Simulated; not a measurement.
AlAs: several calculations on one system

## 1. Vibrations

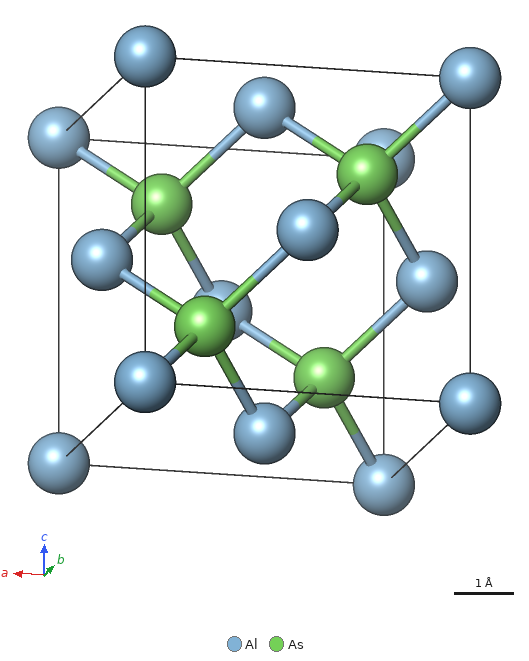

Normal modes of crystalline AlAs at 1.02 times its rest volume, at the zone centre. A ball-and-stick model of the conventional cell (4 times the calculation's cell), seen from a free direction. Lengths and directions refer to the drawn axes.

Method: DFT PBE, scalar-relativistic, plane waves, PAW.

The input:
```yaml
crystal:
  lattice:
    - [0.0, 2.8831397977, 2.8831397977]
    - [2.8831397977, 0.0, 2.8831397977]
    - [2.8831397977, 2.8831397977, 0.0]
  atoms:
    - { symbol: Al, position: [0.0, 0.0, 0.0] }
    - { symbol: As, position: [0.75, 0.75, 0.75] }
basis:
  ecutwfc: 420
kpoints:
  mp_grid: { grid: [8, 8, 8] }
hamiltonian:
  xc: pbe
scf:
  occupations: { method: fixed }
output:
  eigenvalues: true
phonons:
  method: dfpt
  dielectric: true
  rigid_motions: translations
  eigenvectors: true
```

Command:
```bash
dft run input.yaml --threads 1 --pin off --max-ram 3072MiB --backend cpu --events-out ev --progress --plain --runs-dir out
```

Frequencies are those without the non-analytic (LO–TO) term.

### Which optical modes does it have, at what frequencies, and is it stable there?

The calculation's cell holds 2 atoms, so there are 3 optical modes, in 1 level. The optical modes span T₂. No level is unstable.

```json
{"level": "1", "symmetry": "T₂", "frequency (cm⁻¹)": "338", "activity": "infrared- and Raman-active"}
```

The modes drawn as arrows (one member of each degenerate set):

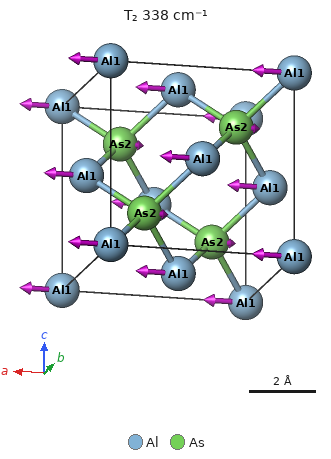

## 2. One mode

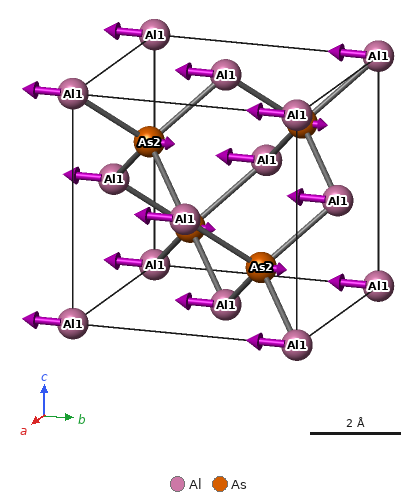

One vibrational mode of solid AlAs relaxed at 22 GPa at the zone centre. The purple arrows are the displacements of the atoms (eigenvector over the root of the mass), of arbitrary overall length and sign. The picture is a ball-and-stick view of the conventional cell (4 times the calculation's cell), seen slightly off an axis. Lengths and directions refer to the drawn axes.

Theory: DFT PBE, scalar-relativistic, plane waves, PAW. Set-up: plane-wave cutoff 420 eV; k-point mesh 10 × 10 × 10; occupations fixed; target pressure 22 GPa; no spin polarisation.

Frequencies are those without the non-analytic (LO–TO) term.

Give the symmetry, activity and frequency of this mode.

Answer. This is the T₂ mode (triply degenerate; one member of the set is drawn) at 438 cm⁻¹, the only optical level, infrared- and Raman-active by symmetry. The Al sublattice moves against the As sublattice, along b; the kinetic energy is shared as Al 74 %, As 26 %. Its infrared intensity is 14 (D/Å)²/amu for the set. The value is the transverse one; the longitudinal partner lies at 471 cm⁻¹.

## 3. One mode

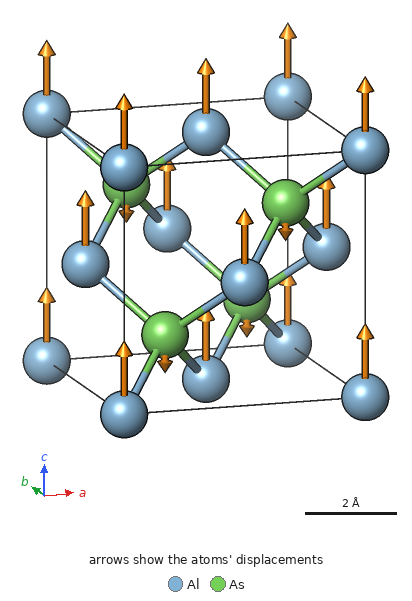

One vibrational mode of a crystal of AlAs relaxed at 5 GPa at the zone centre. Displacements are drawn as orange arrows; their common scale and sign are arbitrary. Style: ball-and-stick. Shown: the conventional cell (4 times the calculation's cell), slightly off an axis. Lengths and directions refer to the drawn axes.

Computed with DFT PBE, scalar-relativistic, plane waves, PAW.

Input
```yaml
crystal:
  lattice:
    - [0.0, 2.803221329, 2.803221329]
    - [2.803221329, 0.0, 2.803221329]
    - [2.803221329, 2.803221329, 0.0]
  atoms:
    - { symbol: Al, position: [0.0, 0.0, 0.0] }
    - { symbol: As, position: [0.75, 0.75, 0.75] }
basis:
  ecutwfc: 420
kpoints:
  mp_grid: { grid: [8, 8, 8] }
hamiltonian:
  xc: pbe
scf:
  occupations: { method: fixed }
output:
  eigenvalues: true
phonons:
  method: dfpt
  dielectric: true
  rigid_motions: translations
  eigenvectors: true
```

Launched with:
```bash
dft run input.yaml --threads 1 --pin off --max-ram 3072MiB --backend cpu --events-out ev --progress --plain --runs-dir out
```

Frequencies are those without the non-analytic (LO–TO) term.

> What mode is this, and where does it lie in the spectrum?

This is the T₂ mode (triply degenerate; one member of the set is drawn) at 372 cm⁻¹, the only optical level, infrared- and Raman-active by symmetry. The Al sublattice moves against the As sublattice, along c; the kinetic energy is shared as Al 74 %, As 26 %. Its infrared intensity is 16 (D/Å)²/amu for the set. The value is the transverse one; the longitudinal partner lies at 407 cm⁻¹.

## 4. Softest mode

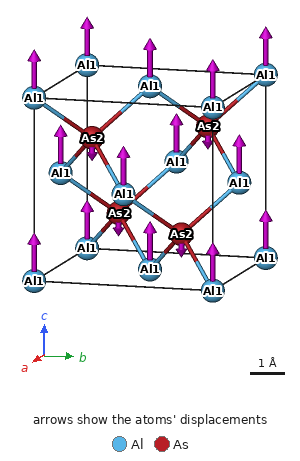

The lowest optical mode of crystalline AlAs relaxed at 11 GPa, space group F-43m (No. 216), at the zone centre. The purple arrows give the relative displacements of the atoms. The picture is a ball-and-stick view of the conventional cell (4 times the calculation's cell), seen slightly off an axis. Lengths and directions refer to the drawn axes.

All numbers below come from DFT PBE, scalar-relativistic, plane waves, PAW.

The input:
```yaml
crystal:
  lattice:
    - [0.0, 2.7471665032, 2.7471665032]
    - [2.7471665032, 0.0, 2.7471665032]
    - [2.7471665032, 2.7471665032, 0.0]
  atoms:
    - { symbol: Al, position: [0.0, 0.0, 0.0] }
    - { symbol: As, position: [0.75, 0.75, 0.75] }
basis:
  ecutwfc: 420
kpoints:
  mp_grid: { grid: [8, 8, 8] }
hamiltonian:
  xc: pbe
scf:
  occupations: { method: fixed }
output:
  eigenvalues: true
phonons:
  method: dfpt
  dielectric: true
  rigid_motions: translations
  eigenvectors: true
```

Run as
```bash
dft run input.yaml --threads 1 --pin off --max-ram 3072MiB --backend cpu --events-out ev --progress --plain --runs-dir out
```

Frequencies are those without the non-analytic (LO–TO) term.

Q: Is the structure stable against all modes at this point?

A: Yes: this softest mode has a real frequency, and so have all others here. That speaks for this wave vector alone: the rest of the zone wasn't checked in this run. This is the T₂ mode (triply degenerate; one member of the set is drawn) at 398 cm⁻¹, the only optical level, infrared- and Raman-active by symmetry. The Al sublattice moves against the As sublattice, along c; the kinetic energy is shared as Al 74 %, As 26 %. Its infrared intensity is 15 (D/Å)²/amu for the set. The value is the transverse one; the longitudinal partner lies at 433 cm⁻¹.

## 5. Softest mode

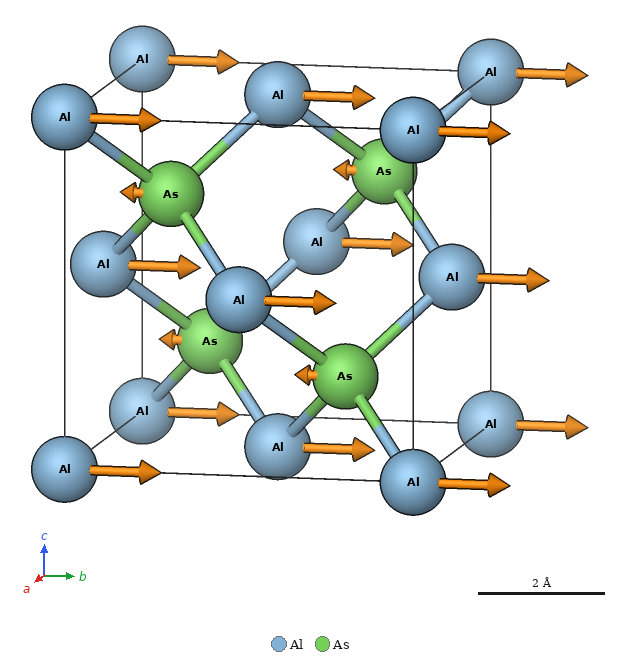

The lowest optical mode of crystalline AlAs at 0.98 times its rest volume, space group F-43m (No. 216), at the zone centre. Displacements are drawn as orange arrows; their common scale and sign are arbitrary. A ball-and-stick model of the conventional cell (4 times the calculation's cell), seen slightly off an axis. Lengths and directions refer to the drawn axes.

Level of theory: DFT PBE, scalar-relativistic, plane waves, PAW.

The input:
```yaml
crystal:
  lattice:
    - [0.0, 2.8449480186, 2.8449480186]
    - [2.8449480186, 0.0, 2.8449480186]
    - [2.8449480186, 2.8449480186, 0.0]
  atoms:
    - { symbol: Al, position: [0.0, 0.0, 0.0] }
    - { symbol: As, position: [0.75, 0.75, 0.75] }
basis:
  ecutwfc: 420
kpoints:
  mp_grid: { grid: [8, 8, 8] }
hamiltonian:
  xc: pbe
scf:
  occupations: { method: fixed }
output:
  eigenvalues: true
phonons:
  method: dfpt
  dielectric: true
  rigid_motions: translations
  eigenvectors: true
```

Run as
```bash
dft run input.yaml --threads 1 --pin off --max-ram 3072MiB --backend cpu --events-out ev --progress --plain --runs-dir out
```

Frequencies are those without the non-analytic (LO–TO) term.

> Is the structure stable against all modes at this point?

Yes: this softest mode has a real frequency, and so have all others here. That speaks for this wave vector alone: the rest of the zone wasn't checked in this run. This is the T₂ mode (triply degenerate; one member of the set is drawn) at 10.6 THz, the only optical level, infrared- and Raman-active by symmetry. The Al sublattice moves against the As sublattice, along b; the kinetic energy is shared as Al 74 %, As 26 %. Its infrared intensity is 16 (D/Å)²/amu for the set. The value is the transverse one; the longitudinal partner lies at 389 cm⁻¹.

Run times: 5 timed runs behind this (PBE phonon) took 47 to 76 s of wall time each (median 55 s), on one thread of Arm Neoverse V1. The hosts were shared, so the times are rough. The program was a development build.
